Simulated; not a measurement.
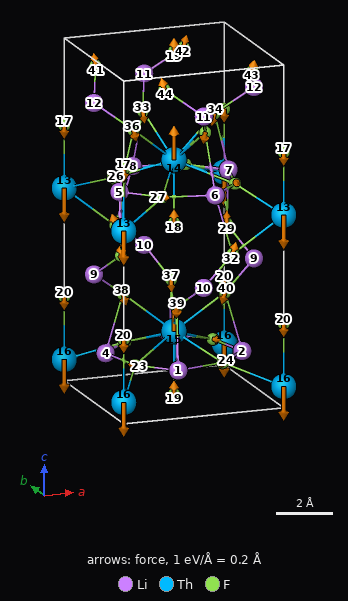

Starting geometry of crystalline Li₃ThF₇ (set up in P4/ncc) with the computed forces as orange arrows. A ball-and-stick model of the cell of the calculation (origin shifted), seen slightly off an axis.

Method: DFT, PBE, plane-wave PAW, default files, scalar-relativistic. Set-up: plane-wave cutoff 420 eV; k-point mesh 4 × 4 × 2; occupations fermi dirac; smearing width 0.02 eV; no spin polarisation; atoms relaxed in a fixed cell; force threshold 0.02 eV/Å; at most 60 steps.

**What follows when this structure is relaxed?**

It isn't relaxed: the largest force vector, on Th atoms, is 6.78 eV/Å. The final displacements follow the starting forces only in part (cosine between the two patterns 0.63). After 7 geometry steps the energy has fallen by 346 meV per atom. The largest force component goes from 6.8 to 0.011 eV/Å. The largest moves, 0.99 Å, are those of F atoms. Largest moves by element: F 0.99 Å, Th 0.75 Å, Li 0.17 Å. The lattice vectors keep their values. Some distances before and after: F–Th 2.395 → 2.807 Å, Li–Li 2.036 → 2.381 Å, Li–Th 2.612 → 2.860 Å, F–Th 2.384 → 2.144 Å. Among the angles between lasting bonds that change: Li–F–Th 148.0° → 123.2°, Li–F–Li 63.4° → 82.7°, F–Li–F 116.6° → 97.3°. The space group stays P4/ncc (No. 130).

Time and hardware: a run of the calculation behind this (44 atoms in its input) took 4.6 min of wall time on one thread of Intel Xeon 6975P-C (Granite Rapids). Command: `dft run input.yaml --threads 1 --pin off --max-ram 3072MiB --backend cpu --events-out ev --progress --plain --runs-dir out`. The host was shared, and the program was a development build.
